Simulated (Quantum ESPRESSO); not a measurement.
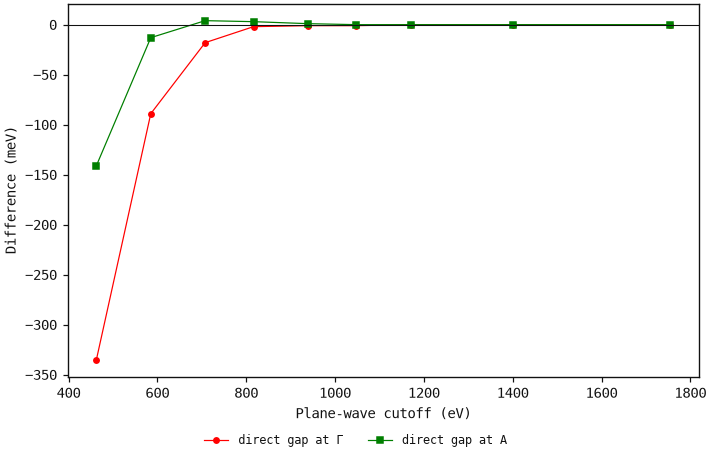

Gaps of CdSe, space group P1 (No. 1), 4 atoms in the cell, atoms moved at random, drawn with an rms of 0.15 Å (a = 4.30 Å, b = 4.30 Å, c = 7.02 Å, α = 90.00°, β = 90.00°, γ = 120.00°) as the plane-wave cutoff is raised, all else fixed. The plot shows differences from the last run. In reduced coordinates of the cell that was run, A is (0, 0, 0.5). The cell is at 5 GPa in PBE. Method: PBE, unnamed-code NC SR PBE, no spin polarisation, no spin-orbit coupling, 3×3×2 k mesh, cold smearing of 0.05 eV (Quantum ESPRESSO).

Question: Which plane-wave cutoff is enough for 10 meV?

Answer: The direct gap at Γ starts −335 meV from the last run and stays within 10 meV of it from 816.3 eV on. The direct gap at A starts −141 meV from the last run and stays within 10 meV of it from 707.5 eV on.

| plane-wave cutoff | direct gap at Γ (eV) | direct gap at A (eV) |
| --- | --- | --- |
| 462.6 eV | 0.354 | 2.008 |
| 585 eV | 0.600 | 2.136 |
| 707.5 eV | 0.671 | 2.153 |
| 816.3 eV | 0.687 | 2.152 |
| 938.8 eV | 0.688 | 2.150 |
| 1048 eV | 0.688 | 2.149 |
| 1170 eV | 0.689 | 2.149 |
| 1401 eV | 0.689 | 2.149 |
| 1755 eV | 0.689 | 2.149 |

The k mesh is coarse (spacing up to 0.56 Å⁻¹), so the values aren't converged. Spin-orbit coupling is left out, which matters for Se. LDA, GGA and most meta-GGA functionals understate gaps.

Run times: 9 timed runs behind this (PBE single point; inputs of 4 atoms) needed 13 s to 1.8 min of wall time each (median 46 s), on one thread of Intel Xeon Platinum 8488C (Sapphire Rapids). Launch command: `OMP_NUM_THREADS=1 pw.x -in pw.in > pw.out`. The hosts were shared with other jobs, which can slow a run. Quantum ESPRESSO was version 7.5.
